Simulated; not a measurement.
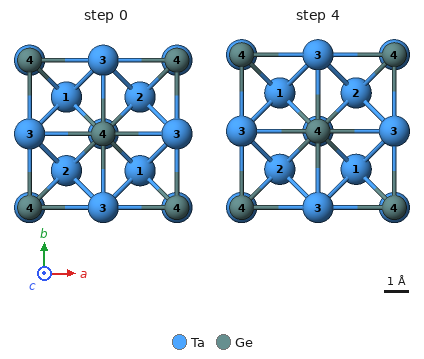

The structure of solid Ta₃Ge (a generated structure, set up in Fm-3m) (coarse preliminary run) before (left) and after (right) a relaxation, at one scale.

A ball-and-stick model of the conventional cell (4 times the calculation's cell), seen along the c axis. Lengths and directions refer to the drawn axes.

Case: Ru → Ge on all its sites, cell and atoms relaxed.

The calculation used an electronic-structure code, DFT r2SCAN, scalar-relativistic, plane waves, PAW.

Input
```yaml
crystal:
  lattice:
    - [0.0, 3.1257709893, 3.1257709893]
    - [3.1257709893, 0.0, 3.1257709893]
    - [3.1257709893, 3.1257709893, 0.0]
  atoms:
    - { symbol: Ta, position: [0.25, 0.25, 0.25] }
    - { symbol: Ta, position: [0.75, 0.75, 0.75] }
    - { symbol: Ta, position: [0.5, 0.5, 0.5] }
    - { symbol: Ge, position: [0.0, 0.0, 0.0] }
basis:
  ecutwfc: 500
kpoints:
  mp_grid: { grid: [6, 6, 6] }
hamiltonian:
  xc: r2scan
scf:
  occupations: { method: gaussian, width: 0.1 }
output:
  forces: true
  stress: true
  eigenvalues: true
relax:
  adjacent_minimum: "off"
  f_tol: 0.05
  max_steps: 60
  cell: { stress_tol: 0.5 }
```

Run as
```bash
dft run input.yaml --threads 1 --pin off --max-ram 2560MiB --backend cpu --events-out ev --progress --plain --runs-dir out
```

**Summarise the run.**

No atom moves by more than 0.005 Å relative to the cell. The drawn cell changes as follows: a = b = c 6.252 → 6.483 Å (+3.7 %); the volume changes by +11.5 %. Some distances before and after: Ta1–Ta2 3.126 → 3.242 Å, Ta3–Ge4 3.126 → 3.242 Å, Ta1–Ge4 2.707 → 2.807 Å, Ta1–Ta3 2.707 → 2.807 Å. The space group stays Fm-3m (No. 225). After 3 accepted moves (4 points after the start) the energy has fallen by 137 meV per atom. All forces vanish by symmetry, so only the cell relaxes. Pressure: 27.22 GPa at the start and 0.09 GPa at the end. At 1 point the geometry stayed and the basis and grid were re-selected for the new cell (energy shift of 0.8 meV per atom at most each time).

Cost: the r2SCAN cell relaxation behind this (4 atoms in its input) needed 26 s (wall time) on one thread of Intel Xeon Platinum 8175M (Skylake/Cascade Lake), with a peak memory of 0.61 GiB. The host was shared with other jobs. The program was a development build.
